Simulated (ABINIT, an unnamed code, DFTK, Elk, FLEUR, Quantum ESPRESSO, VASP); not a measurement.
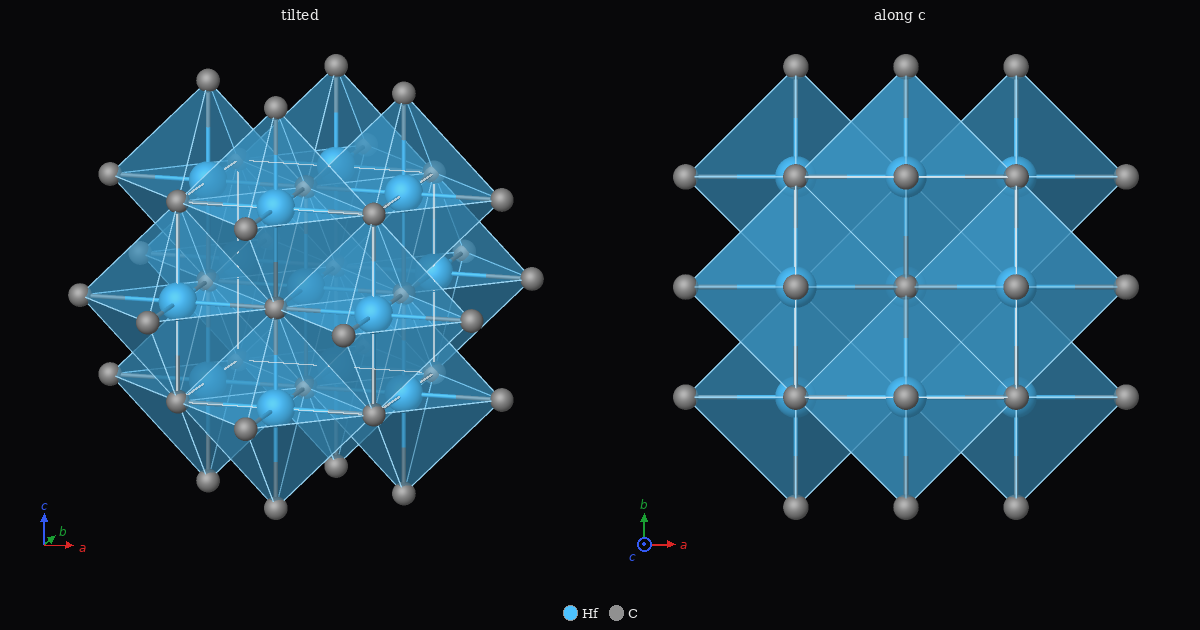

HfC, rock salt (NaCl type), space group Fm-3m (No. 225), a = 4.650 Å, b = 4.650 Å, c = 4.650 Å, α = 90.00°, β = 90.00°, γ = 90.00° (12.57 Å³/atom). Polyhedral representation of a periodic structure, projected slightly off an axis and along the c axis. The edges of the conventional unit cell are marked. A few atoms beyond the faces are included. The cell is a structure as deposited in the Crystallography Open Database.

The cell was scaled uniformly, at fixed shape and fractional positions, in eight programs or potential sets. Alike in all runs: functional PBE; k mesh 10 × 10 × 10 on the run's cell of 2 atoms; occupations fermi-dirac, width 0.05 eV; no spin polarisation; no spin-orbit coupling.

Energies from ABINIT (JTH PAW PBE v2.0):

```tsv
volume (Å³/atom)	E − E(lowest point) (meV/atom)
11.814	38.43
12.065	16.82
12.317	4.17
12.568	0.00
12.819	3.29
13.071	13.50
13.322	29.66
```

**Fit a third-order Birch-Murnaghan equation of state to these points.**

V0 = 12.58 Å³/atom (a0 = 4.651 Å), B0 = 238 GPa and B0′ = 4.0. V0 lies 0.1 % above the volume of the cell as given.

The same fit in all programs:

| program | V0 (Å³/atom) | a0 (Å) | B0 (GPa) | B0′ |
| --- | --- | --- | --- | --- |
| ABINIT (JTH PAW PBE v2.0) | 12.58 | 4.651 | 238 | 4.0 |
| DFTK (PseudoDojo 0.4.1 standard) | 12.59 | 4.653 | 237 | 4.0 |
| VASP (PBE potentials, release 64 Hf_pv, C) | 12.55 | 4.648 | 239 | 4.0 |
| unnamed code (unnamed-code PAW soft_1) | ? | ? | ? | ? |
| Quantum ESPRESSO (SSSP 1.3 efficiency) | 12.60 | 4.654 | 237 | 4.0 |
| unnamed-code LAPW (all-electron) | 12.58 | 4.652 | 233 | 4.0 |
| FLEUR (all-electron) | 12.59 | 4.652 | 234 | 4.0 |
| Elk (all-electron) | 12.58 | 4.652 | 233 | 4.0 |

**What does the unnamed code (unnamed-code PAW soft_1) give?**

V0 = 12.58 Å³/atom, a0 = 4.652 Å, B0 = 234 GPa and B0′ = 4.0. The other rows span 12.55 to 12.60 Å³/atom and 233 to 239 GPa.

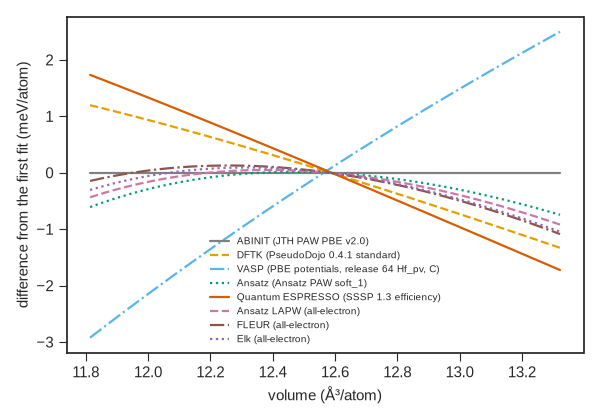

Each fitted curve, counted from its own minimum, less that of ABINIT (JTH PAW PBE v2.0). With one functional throughout, the spread comes from potentials, basis sets and numerical settings; B0′ is uncertain by a few tenths over so narrow a range.

Caveat: spin-orbit coupling is left out, which matters for Hf, if less for volumes and forces than for levels.

Wall times with 2 atoms in the input, where recorded: PBE equation of state in the unnamed code (2 runs), 12 s to 2.6 min each on one thread. They ran on various Arm Neoverse and Intel Xeon processors. Each time covers all that its run computed. The hosts were shared with other jobs. The unnamed code was a development build.
